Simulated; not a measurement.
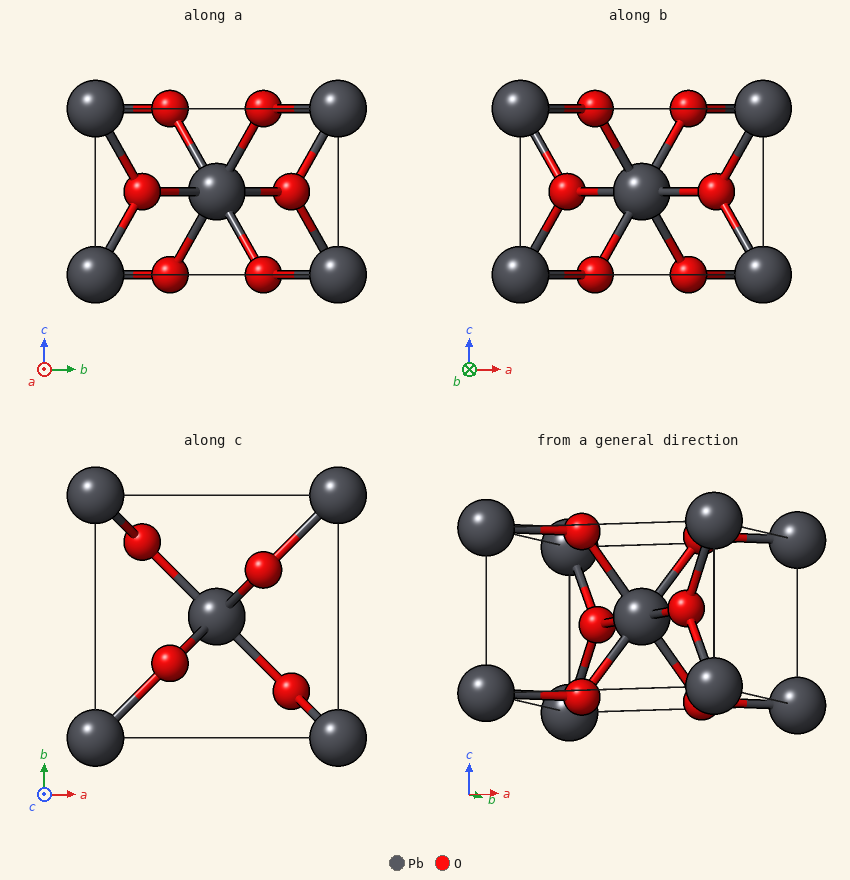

This ball-and-stick model is shown along the a axis, along the b axis, along the c axis and from a general direction. The edges of the conventional unit cell are marked.

The lattice constants are a = 5.028 Å, b = 5.028 Å, c = 3.442 Å, α = 90.00°, β = 90.00°, γ = 90.00°.

What is the chemical formula?

Answer. PbO$_{2}$. The cell holds 2 Pb, 4 O, counting shared atoms by their share.

To which atoms is each Pb bonded?

Answer. Each Pb has six O in a distorted octahedral arrangement at about 2.2 Å.

What lies around O?

Answer. Each O has three Pb at about 2.2 Å.

In how many dimensions do the bonds extend?

Answer. The bonds build a three-dimensional framework.

Starting structure: a structure based on an entry of the Crystallography Open Database. The picture shows the end point of a geometry optimisation with the program, DFT PBE+D3(BJ), scalar-relativistic, plane waves, PAW.

Cost: the PBE+D3(BJ) cell relaxation behind this (6 atoms in its input) took 27 s of wall time on 2 threads of Arm Neoverse V2, with a peak memory of 0.44 GiB. The host was shared, so the time is rough. The program was a development build.
